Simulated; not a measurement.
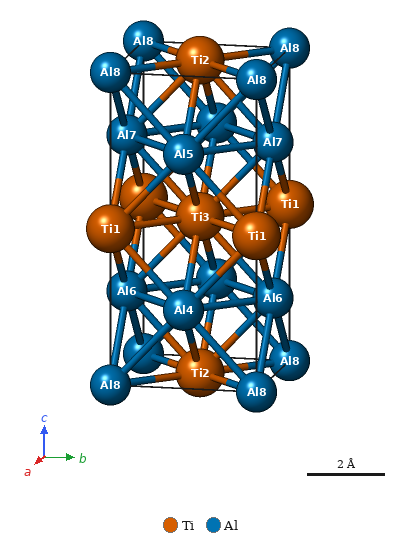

*The structure as given in the input (ball-and-stick view of the cell of the calculation, seen slightly off an axis; atoms are numbered from 1 in the order of the input). An atom can appear more than once, as a periodic image.*

Near neighbours in the periodic cell (some may lie outside the picture): Ti has 8 Al at 2.85 Å and 4 Ti at 2.75 Å; Ti has 12 Al at 2.75 to 2.85 Å; Al has 6 Al at 2.75 to 2.85 Å and 6 Ti at 2.85 Å; Al has 8 Al at 2.85 Å and 4 Ti at 2.75 Å.

Ti$_{3}$Al$_{5}$: geometry relaxation (part 1 of 2)

- system: Ti$_{3}$Al$_{5}$ (P4/mmm, 8 atoms in the cell)
- method: DFT r2SCAN, scalar-relativistic, plane waves, PAW, no spin polarisation

The structure derives from a Materials Project entry. Figures and captions count atoms from 1; the log counts them from 0 in places.

### Log
```
Engine: dft, x86_64-unknown-linux-gnu
Pseudopotentials: kind: paw
Pseudopotential: Ti, paw, valence charge 12, recommended cutoff 500 eV (meta_gga), Ti.paw
Pseudopotential: Al, paw, valence charge 3, recommended cutoff 500 eV (meta_gga), Al.paw
Functional definition: r2SCAN
  parameter k0 = 0.174
  parameter k1 = 0.065
  parameter a1 = 4.9479
  exchange = r2scan_x(k0 = k0, k1 = k1, a1 = a1)
  correlation = r2scan_c
Crystal: 8 atoms, lattice volume = 126.339 Å³
Basis set: ecut = 500 eV, 3159 PW (Γ), exchange–correlation on 120×120×256 points (64 copies of the dense FFT grid, shifted against one another)
Bands: 34, of which v1, the nominal top of the filled ones, is band 26 counted from 1 (25 counted from 0)
Symmetry: 16 space group operations
Space group: P4/mmm (ITA 123), of the structure as read, at distance tolerance 5.0e-5 Å
k-points: 63 of 400
Non-local potential: Ti, projectors of the file, l = 0: 3, l = 1: 2, l = 2: 3, l = 3: 1
Non-local potential: Al, projectors of the file, l = 0: 2, l = 1: 2, l = 2: 1
PAW form: soft (Blöchl's): semilocal exchange-correlation on the pseudo side does not see the compensation charge
PAW frozen core: Ti, regenerated for the run's functional (the file was generated under x = pbe(κ = 0.804, μ = 0.2195149727645171), c = pbe(β = 0.06672455060314922))
PAW frozen core: Al, regenerated for the run's functional (the file was generated under x = pbe(κ = 0.804, μ = 0.2195149727645171), c = pbe(β = 0.06672455060314922))
PAW one-centre angular grid: Ti, 590 points (default); XC on 160 Gauss nodes
PAW one-centre angular grid: Al, 302 points (default); XC on 160 Gauss nodes
Initial density: superposition of atomic densities (neutral atoms: chi_scale 0, normalization atom), corrected by the library's trained network
Initial wavefunctions: pseudopotential atomic-orbital guess
Functional: x = r2scan, c = r2scan; τ floored in thin density (d = 2e-4 eV/Å³)
SCF iter   1: F=—  HF=-10218.615965 eV  |F-HF|=—  |Δ(HF+E_count)|=         —  Δρ=1.65e-2  dr2=7.59e-1  dr2_τ=7.67e-2  ethr=1.77e-3  ⟨swp⟩=7.0  Hψ=10162  notcnv=0
preconditioner: auto → Kerker (q_TF=auto, 2.345 Å⁻¹)  [metal: Δε(μ)=0.021 eV  Ē_g=5.110 eV  σ=0.100 eV  W_gap=0.12  n_scr=30 (ndim 8)  ℏωp=17.2 eV  f_vac=0.000  D(μ)=4.43/eV (n_scr^D=38)]
SCF iter   2: F=—  HF=-10218.717849 eV  |F-HF|=—  |Δ(HF+E_count)|=   1.02e-1  Δρ=1.45e-2  dr2=4.91e-1  dr2_τ=3.28e-2  ethr=1.49e-3  ⟨swp⟩=3.4  Hψ=4244  notcnv=0  defer=136
SCF iter   3: F=—  HF=-10218.687621 eV  |F-HF|=—  |Δ(HF+E_count)|=   3.02e-2  Δρ=3.60e-3  dr2=4.46e-2  dr2_τ=8.90e-4  ethr=9.63e-4  ⟨swp⟩=2.3  Hψ=2745  notcnv=0  defer=136
SCF iter   4: F=—  HF=-10218.686406 eV  |F-HF|=—  |Δ(HF+E_count)|=   1.22e-3  Δρ=1.86e-3  dr2=5.80e-3  dr2_τ=2.23e-4  ethr=8.75e-5  ⟨swp⟩=1.3  Hψ=2030  notcnv=0  defer=136
SCF iter   5: F=—  HF=-10218.687206 eV  |F-HF|=—  |Δ(HF+E_count)|=   8.00e-4  Δρ=2.43e-3  dr2=1.60e-2  dr2_τ=6.18e-4  ethr=1.14e-5  ⟨swp⟩=2.0  Hψ=3014  notcnv=0  defer=136  recentre
SCF iter   6: F=—  HF=-10218.686178 eV  |F-HF|=—  |Δ(HF+E_count)|=   1.03e-3  Δρ=3.60e-4  dr2=1.67e-4  dr2_τ=6.92e-6  ethr=1.14e-5  ⟨swp⟩=2.0  Hψ=2466  notcnv=0  defer=136
SCF iter   7: F=—  HF=-10218.686163 eV  |F-HF|=—  |Δ(HF+E_count)|=   1.53e-5  Δρ=5.30e-5  dr2=2.75e-6  dr2_τ=5.77e-7  ethr=3.28e-7  ⟨swp⟩=2.0  Hψ=2736  notcnv=0  defer=136
SCF iter   8: F=—  HF=-10218.686167 eV  |F-HF|=—  |Δ(HF+E_count)|=   4.48e-6  Δρ=2.21e-5  dr2=8.51e-7  dr2_τ=3.13e-8  ethr=5.39e-9  ⟨swp⟩=2.4  Hψ=3119  notcnv=0  defer=136
SCF iter   9: F=—  HF=-10218.686167 eV  |F-HF|=—  |Δ(HF+E_count)|=   5.17e-8  Δρ=6.56e-6  dr2=1.19e-7  dr2_τ=2.95e-9  ethr=1.67e-9  ⟨swp⟩=2.0  Hψ=2405  notcnv=0  defer=136
SCF iter  10: F=-10218.686167 eV  HF=-10218.686167 eV  |F-HF|=2.11e-8  |Δ(HF+E_count)|=   5.06e-9  Δρ=2.45e-6  dr2=2.24e-8  dr2_τ=3.44e-10  ethr=1.96e-10  ⟨swp⟩=12.1  Hψ=11771  notcnv=0
SCF 1 converged in 10 iterations: F = -10218.686167 eV  dr2 = 2.24e-8
  greatest PAW one-centre occupation: 1.001 electrons in one spin orbital (limit 2), on the Ti atom at site 0 (counted from 0), in its partial waves of l = 1
relax step   1: F+E_penalty+E_count = -10218.68616739 eV  Δ(F+E_penalty+E_count) = +0.000e0 eV  max|allowed force component| = 5.503e-2 eV/Å  Δτ_max = 0.0000 Å  P = +0.120 GPa  Ω = 126.339 Å³  (10 SCF iters, dr2 threshold 1.00e-7 eV, accepted)
Crystal: 8 atoms, lattice volume = 126.544 Å³
Basis set: ecut = 500 eV, 3175 PW (Γ), exchange–correlation on 120×120×256 points (64 copies of the dense FFT grid, shifted against one another)
Initial density: handed on by an earlier stage of this run
Initial wavefunctions: those handed on with the density
iter 1 solved again at ethr=8.51e-5 eV; its pass at ethr=3.10e-3 eV (dr2=4.34e-2 eV) is discarded
SCF iter   1: F=—  HF=-10218.688359 eV  |F-HF|=—  |Δ(HF+E_count)|=         —  Δρ=2.49e-3  dr2=4.33e-2  dr2_τ=5.60e-4  ethr=8.51e-5  ⟨swp⟩=1.0  Hψ=8916  notcnv=0
preconditioner: auto → Kerker (q_TF=auto, 2.345 Å⁻¹)  [metal: Δε(μ)=0.003 eV  Ē_g=5.014 eV  σ=0.100 eV  W_gap=0.01  n_scr=30 (ndim 8)  ℏωp=17.2 eV  f_vac=0.000  D(μ)=4.86/eV (n_scr^D=38)]
SCF iter   2: F=—  HF=-10218.688311 eV  |F-HF|=—  |Δ(HF+E_count)|=   4.73e-5  Δρ=3.26e-3  dr2=2.93e-2  dr2_τ=1.49e-3  ethr=8.49e-5  ⟨swp⟩=2.0  Hψ=2847  notcnv=0
SCF iter   3: F=—  HF=-10218.686774 eV  |F-HF|=—  |Δ(HF+E_count)|=   1.54e-3  Δρ=9.16e-4  dr2=1.18e-3  dr2_τ=1.87e-5  ethr=5.74e-5  ⟨swp⟩=1.2  Hψ=2159  notcnv=0
SCF iter   4: F=—  HF=-10218.686624 eV  |F-HF|=—  |Δ(HF+E_count)|=   1.50e-4  Δρ=6.59e-4  dr2=1.00e-3  dr2_τ=4.99e-5  ethr=2.31e-6  ⟨swp⟩=2.8  Hψ=3814  notcnv=0
SCF iter   5: F=—  HF=-10218.686545 eV  |F-HF|=—  |Δ(HF+E_count)|=   7.92e-5  Δρ=1.25e-4  dr2=2.62e-5  dr2_τ=1.90e-6  ethr=1.96e-6  ⟨swp⟩=2.0  Hψ=2461  notcnv=0
SCF iter   6: F=—  HF=-10218.686537 eV  |F-HF|=—  |Δ(HF+E_count)|=   8.34e-6  Δρ=4.47e-5  dr2=3.90e-6  dr2_τ=1.33e-7  ethr=5.14e-8  ⟨swp⟩=2.0  Hψ=2637  notcnv=0
SCF iter   7: F=-10218.686536 eV  HF=-10218.686537 eV  |F-HF|=4.71e-8  |Δ(HF+E_count)|=   2.74e-7  Δρ=1.15e-5  dr2=1.76e-7  dr2_τ=8.88e-9  ethr=3.71e-10  ⟨swp⟩=6.8  Hψ=12831  notcnv=0
SCF 2 converged in 7 iterations: F = -10218.686536 eV  dr2 = 1.76e-7
relax step   2: F+E_penalty+E_count = -10218.68653646 eV  Δ(F+E_penalty+E_count) = -3.691e-4 eV  max|allowed force component| = 4.204e-2 eV/Å  Δτ_max = 0.0122 Å  P = +0.001 GPa  Ω = 126.544 Å³  energy of the carried Pulay correction = -4.912e-5 eV  (7 SCF iters, dr2 threshold 1.89e-7 eV, accepted)
Crystal: 8 atoms, lattice volume = 126.511 Å³
iter 1 solved again at ethr=1.58e-5 eV; its pass at ethr=3.10e-3 eV (dr2=8.06e-3 eV) is discarded
SCF iter   1: F=—  HF=-10218.687336 eV  |F-HF|=—  |Δ(HF+E_count)|=         —  Δρ=1.07e-3  dr2=8.07e-3  dr2_τ=9.60e-5  ethr=1.58e-5  ⟨swp⟩=1.0  Hψ=8654  notcnv=0
preconditioner: auto → Kerker (q_TF=auto, 2.345 Å⁻¹)  [metal: Δε(μ)=0.002 eV  Ē_g=5.015 eV  σ=0.100 eV  W_gap=0.01  n_scr=30 (ndim 8)  ℏωp=17.2 eV  f_vac=0.000  D(μ)=5.08/eV (n_scr^D=38)]
SCF iter   2: F=—  HF=-10218.687318 eV  |F-HF|=—  |Δ(HF+E_count)|=   1.80e-5  Δρ=1.40e-3  dr2=5.47e-3  dr2_τ=2.77e-4  ethr=1.58e-5  ⟨swp⟩=2.0  Hψ=2390  notcnv=0
SCF iter   3: F=—  HF=-10218.687031 eV  |F-HF|=—  |Δ(HF+E_count)|=   2.87e-4  Δρ=4.07e-4  dr2=2.32e-4  dr2_τ=3.64e-6  ethr=1.07e-5  ⟨swp⟩=1.2  Hψ=2159  notcnv=0
SCF iter   4: F=—  HF=-10218.687003 eV  |F-HF|=—  |Δ(HF+E_count)|=   2.78e-5  Δρ=3.02e-4  dr2=2.23e-4  dr2_τ=1.03e-5  ethr=4.56e-7  ⟨swp⟩=2.8  Hψ=3801  notcnv=0
SCF iter   5: F=—  HF=-10218.686984 eV  |F-HF|=—  |Δ(HF+E_count)|=   1.93e-5  Δρ=5.13e-5  dr2=5.57e-6  dr2_τ=3.73e-7  ethr=4.37e-7  ⟨swp⟩=2.0  Hψ=2462  notcnv=0
SCF iter   6: F=—  HF=-10218.686985 eV  |F-HF|=—  |Δ(HF+E_count)|=   1.09e-6  Δρ=1.85e-5  dr2=5.55e-7  dr2_τ=1.97e-8  ethr=1.09e-8  ⟨swp⟩=2.0  Hψ=2516  notcnv=0
SCF iter   7: F=-10218.686985 eV  HF=-10218.686985 eV  |F-HF|=1.06e-8  |Δ(HF+E_count)|=   5.26e-8  Δρ=4.91e-6  dr2=3.11e-8  dr2_τ=1.96e-9  ethr=2.17e-10  ⟨swp⟩=9.0  Hψ=11946  notcnv=0
SCF 3 converged in 7 iterations: F = -10218.686985 eV  dr2 = 3.11e-8
relax step   3: F+E_penalty+E_count = -10218.68698473 eV  Δ(F+E_penalty+E_count) = -4.483e-4 eV  max|allowed force component| = 1.056e-4 eV/Å  Δτ_max = 0.0052 Å  P = -0.002 GPa  Ω = 126.511 Å³  energy of the carried Pulay correction = -4.124e-5 eV  (7 SCF iters, dr2 threshold 1.10e-7 eV, accepted)
Initial wavefunctions: pseudopotential atomic-orbital guess (no wavefunctions were taken with the density)
iter 1 solved again at ethr=6.24e-7 eV; its pass at ethr=3.10e-3 eV (dr2=3.18e-4 eV) is discarded
SCF iter   1: F=—  HF=-10218.687026 eV  |F-HF|=—  |Δ(HF+E_count)|=         —  Δρ=3.53e-5  dr2=6.66e-8  dr2_τ=1.32e-8  ethr=6.24e-7  ⟨swp⟩=2.7  Hψ=14507  notcnv=0
eigensolver tolerance schedule: the retry pair's looser diagonalisation over-reported the residual by 4772.78 of it (diagonalisation noise at 24.16 of the residual, at the tolerance the schedule requests for it); recorded, not acted on — ethr = c·dr2/N_el stays at c = 1.0e-1
preconditioner: auto → Kerker (q_TF=auto, 2.345 Å⁻¹)  [metal: Δε(μ)=0.008 eV  Ē_g=5.015 eV  σ=0.100 eV  W_gap=0.04  n_scr=30 (ndim 8)  ℏωp=17.2 eV  f_vac=0.000  D(μ)=5.01/eV (n_scr^D=38)]
SCF iter   2: F=—  HF=-10218.687029 eV  |F-HF|=—  |Δ(HF+E_count)|=   3.01e-6  Δρ=1.81e-5  dr2=5.21e-8  dr2_τ=5.87e-8  ethr=1.31e-10  ⟨swp⟩=2.4  Hψ=3145  notcnv=0
SCF iter   3: F=—  HF=-10218.687030 eV  |F-HF|=—  |Δ(HF+E_count)|=   9.26e-7  Δρ=9.49e-6  dr2=9.09e-8  dr2_τ=1.43e-8  ethr=1.02e-10  ⟨swp⟩=2.1  Hψ=2738  notcnv=0
SCF iter   4: F=—  HF=-10218.687030 eV  |F-HF|=—  |Δ(HF+E_count)|=   2.07e-7  Δρ=1.40e-6  dr2=1.11e-9  dr2_τ=2.68e-10  ethr=1.02e-10  ⟨swp⟩=2.0  Hψ=2480  notcnv=0
SCF iter   5: F=—  HF=-10218.687030 eV  |F-HF|=—  |Δ(HF+E_count)|=   1.87e-9  Δρ=1.18e-6  dr2=1.70e-9  dr2_τ=1.90e-10  ethr=2.17e-12  ⟨swp⟩=2.0  Hψ=2826  notcnv=0
SCF iter   6: F=-10218.687030 eV  HF=-10218.687030 eV  |F-HF|=4.73e-10  |Δ(HF+E_count)|=   1.82e-9  Δρ=4.25e-7  dr2=7.26e-11  dr2_τ=3.15e-11  ethr=1.00e-12  ⟨swp⟩=4.4  Hψ=9148  notcnv=0
SCF 4 converged in 6 iterations: F = -10218.687030 eV  dr2 = 7.26e-11
relax step   4: F+E_penalty+E_count = -10218.68703036 eV  Δ(F+E_penalty+E_count) = -4.563e-5 eV  max|allowed force component| = 8.813e-5 eV/Å  Δτ_max = 0.0000 Å  P = -0.002 GPa  Ω = 126.511 Å³  stress off target by 3.22e-3 GPa  SCF on the basis re-selected at this cell (its energy is not comparable with the rows above)  (6 SCF iters)
```

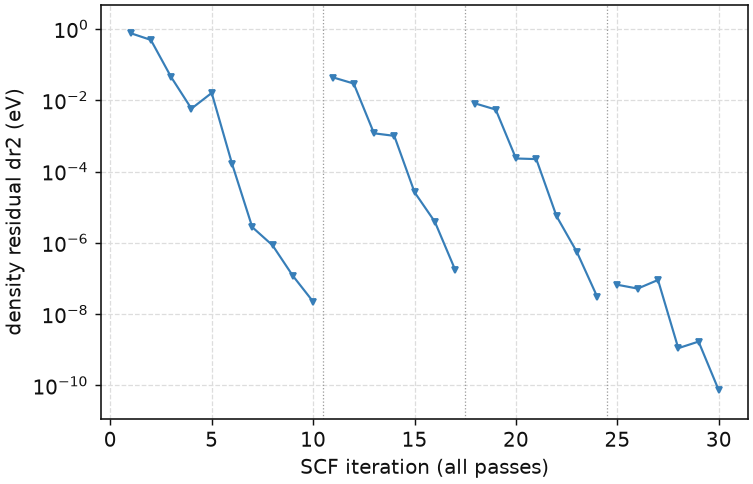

*Convergence of the self-consistent field: density residual dr2 against the SCF iteration. The dotted lines part the SCF passes of the relaxation: geometry steps, rejected trials and re-solves on a re-selected basis.*

The passes take 10, 7, 7 and 6 iterations.

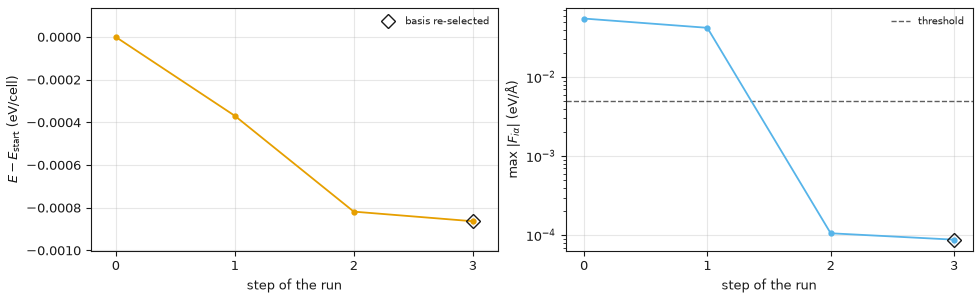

*Progress of the relaxation, step by step (the first geometry is step 0 here and step 1 in the log).*

The largest moves relative to the cell, 0.007 Å, are those of Al4, Al5, Al6 and Al7. Ti stays in place. The volume changes by +0.1 %, with a = b 3.895 → 3.898 Å (+0.1 %), c 8.326 → 8.325 Å (0.0 %). Among the contacts that change: Ti2–Al4 2.854 → 2.860 Å, Al4–Al8 2.854 → 2.860 Å, Ti1–Al4 2.848 → 2.843 Å. The space group stays P4/mmm (No. 123). The energy falls by 0.8 meV per cell of the calculation in 2 geometry steps. The largest force component goes from 0.055 to under 0.0001 eV/Å. Pressure: 0.12 GPa at the start and 0.00 GPa at the end. A last SCF at the same geometry on a re-selected plane-wave basis shifts the energy by next to nothing (0.0 meV per cell of the calculation). (Atoms are counted from 1 in the order of the input.)

Cost: a run of the r2SCAN cell relaxation behind this (8 atoms in its input) took 2.5 min on 2 threads of Intel Xeon at 2.5 GHz (Skylake/Cascade Lake), with a peak memory of 0.83 GiB. Launch command: `dft run input.yaml --threads 2 --pin off --max-ram 5120MiB --backend cpu --events-out ev --progress --plain --runs-dir out`. The host was shared with other jobs. The program was a development build.
